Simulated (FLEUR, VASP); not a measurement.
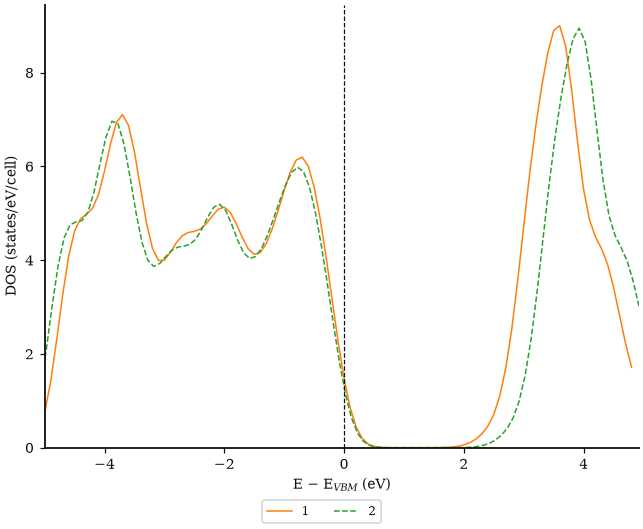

Total densities of states of anatase TiO₂, space group I4_1/amd, 6 atoms in the primitive cell (a = 3.784 Å, c = 9.515 Å (tetragonal axes)), by two methods on the same cell. The DOS curves are built from the levels of the k mesh with Gaussians 0.55 eV wide, which also blur the band edges; ripples of that width can come from the mesh. Each is counted from its own valence-band top.

Q: Which curve is which? The methods: PBE (VASP), r2SCAN (FLEUR).

A: 1 is PBE (VASP); 2 is r2SCAN (FLEUR). PBE (VASP) gives a gap of 2.11 eV and r2SCAN (FLEUR) gives a gap of 2.46 eV.

Settings. PBE (VASP): VASP PAW PBE potentials, release 64 (Ti_sv, O), no spin polarisation, no spin-orbit coupling, 10×10×10 k mesh, 520 eV cutoff, Fermi-Dirac smearing of 0.05 eV (VASP). r2SCAN (FLEUR): all-electron, no spin polarisation, no spin-orbit coupling, 10×10×10 k mesh, Fermi-Dirac smearing of 0.05 eV (FLEUR).

Gaps are the smallest over all k points computed. The two runs differ in program as well. LDA, GGA and most meta-GGA functionals understate gaps. r2SCAN (FLEUR): the meta-GGA is that of a development version, with a GGA for the radial functions and cores and without core tails. The cell is at 6 GPa in PBE.

Wall times: r2SCAN band structure in FLEUR, 8.1 min on 4 MPI ranks. They ran on Intel Xeon Platinum 8488C (Sapphire Rapids). The hosts were shared with other jobs, which can slow a run.
